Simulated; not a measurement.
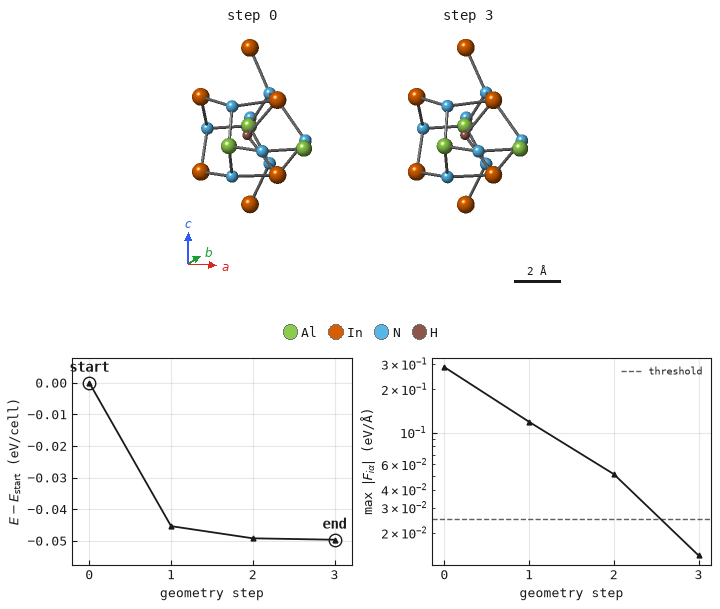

First and last geometry of a relaxation of a defect cell of composition Al8In16HN24, with the history of the run. A ball-and-stick model of the atoms within 4.2 Å of the atom that moves most (axes of the cell of the calculation), seen slightly off an axis.

Case: H interstitial, charge +0, atoms relaxed at the host's cell.

Level of theory: DFT PBE, scalar-relativistic, plane waves, PAW. Settings: plane-wave cutoff 420 eV; k-point mesh 2 × 2 × 2; occupations gaussian; smearing width 0.01 eV; mesh shifted by (0.5, 0.5, 0.5); collinear spin; atoms relaxed in a fixed cell; force threshold 0.025 eV/Å; at most 45 steps.

**Did the run converge, and what did it change?**

It converged. The largest move is that of the H atom, 0.075 Å along [2 1 0]. By element the largest moves are H 0.075 Å, N 0.045 Å, Al 0.025 Å, In 0.023 Å. The lattice vectors keep their values. Among the contacts that change: H–In 2.192 → 2.137 Å, In–N 2.193 → 2.226 Å, In–N 2.181 → 2.202 Å, In–N 2.180 → 2.169 Å. Bond angles that change, for instance: In–H–In 98.9° → 101.7°. After 3 geometry steps the energy has fallen by 49.6 meV per cell of the calculation. Largest force component: 0.29 eV/Å at the start, 0.014 eV/Å at the end.

Limits of the set-up: the periodic images lie only 8.1 Å apart, so the values are limited by the cell's size.

Run time: the PBE relaxation behind this (49 atoms in its input) took 93 s (wall time) on 4 threads of Intel Xeon Platinum 8488C (Sapphire Rapids), with a peak memory of 3 GiB. Command: `dft run input.yaml --threads 4 --pin off --max-ram 10240MiB --backend cpu --events-out ev --progress --plain --runs-dir out`. The machine was shared, so the time is rough. The program was a development build.
